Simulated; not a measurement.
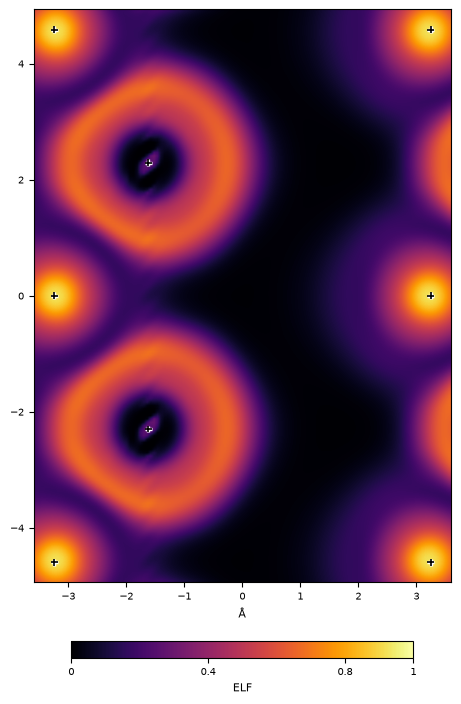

The electron localisation function on a plane through atoms (crosses mark nuclei in the plane).

Level of theory: DFT PBEsol, scalar-relativistic, plane waves, PAW.

Candidates:
A. CaAl15O24 (cell charge −1, with a compensating background) (cell with a defect), a = 7.01 Å, b = 7.01 Å, c = 7.01 Å, α = 85.77°, β = 85.77°, γ = 85.77°. 
B. CdTe, a = 6.49 Å, b = 6.49 Å, c = 6.49 Å, α = 90.00°, β = 90.00°, γ = 90.00°. Space group F-43m; a cell that goes back to a database of computed crystals (as listed there, or changed since), not necessarily the ambient phase.
C. Cd16Te15O (cell with a defect), a = 11.24 Å, b = 11.24 Å, c = 11.24 Å, α = 109.47°, β = 109.47°, γ = 109.47°. 

### Which system is this?

Candidate B: CdTe on the (110) plane of the conventional cell, which holds Cd and Te. Cd–Te (2.81 Å): the ELF is about 0.50 at the midpoint.

Wall-clock times: PBEsol cell relaxation (2 atoms), 2.9 s; PBEsol relaxation (2 runs, 32 to 40 atoms), 11 s to 1.9 min each. They ran on 8 threads of Arm Neoverse V2. This isn't a like-for-like benchmark. The hosts were shared, so the times are rough. The program was a development build.
